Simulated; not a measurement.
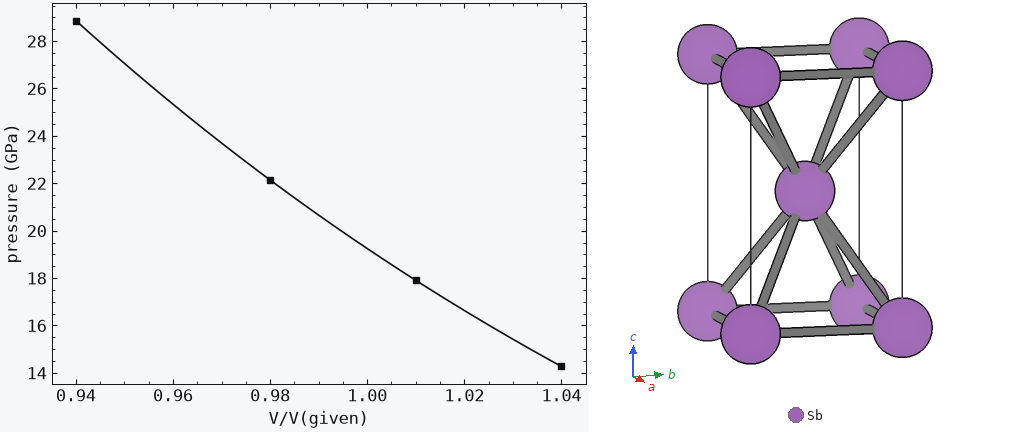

The picture above shows the pressure against V/V(given) for Sb, space group I4/mmm (No. 139). The conventional cell is drawn beside the plot.

Structure:
```
CELL_PARAMETERS angstrom
-1.50500 1.50500 2.48000
1.50500 -1.50500 2.48000
1.50500 1.50500 -2.48000
ATOMIC_POSITIONS crystal
Sb 0.00000 0.00000 0.00000
```

Method: periodic Kohn-Sham DFT of a crystal at fixed atoms, scaled to the stated factor times the given cell; pressure positive in compression. Level: PBE.

```tsv
setting	value
method	frozen-core PAW
relativity	scalar
k mesh	19×19×19
occupations	Fermi–Dirac
smearing width	0.05 eV
wave cutoff	420 eV
PAW set	soft_2
```

V(given) is 22.47 Å³/atom.

From this curve and the settings, what does the calculation give for the largest field gradient Vzz at the same points?

The largest field gradient Vzz rises from 3.575 1e21 V/m² at V/V(given) 0.94 to 3.912 1e21 V/m² at 1.04.

```json
{"V/V(given)": "0.94", "largest field gradient Vzz (1e21 V/m²)": "3.575"}
{"V/V(given)": "0.98", "largest field gradient Vzz (1e21 V/m²)": "3.771"}
{"V/V(given)": "1.01", "largest field gradient Vzz (1e21 V/m²)": "3.860"}
{"V/V(given)": "1.04", "largest field gradient Vzz (1e21 V/m²)": "3.912"}
```

Limits of the calculation: field gradient without spin-orbit coupling on heavy atoms; no gap: field gradients move with the k mesh; no spin-orbit coupling on heavy atoms; the volumes run don't bracket the minimum of the energy, so any equilibrium value is extrapolated; the atomic fractions, and in a volume scan the shape, are frozen while scaling, which makes layered, chain and framework solids too stiff.

Run times: 4 timed runs behind this needed 6.8 to 9.7 s of wall time each, on one thread of Intel Xeon Platinum 8488C (Sapphire Rapids). Launch command: `dft run input.yaml --threads 1 --pin off --max-ram 3072MiB --backend cpu --events-out ev --progress --plain --runs-dir out`. The hosts were shared with other jobs. The program was a development build.
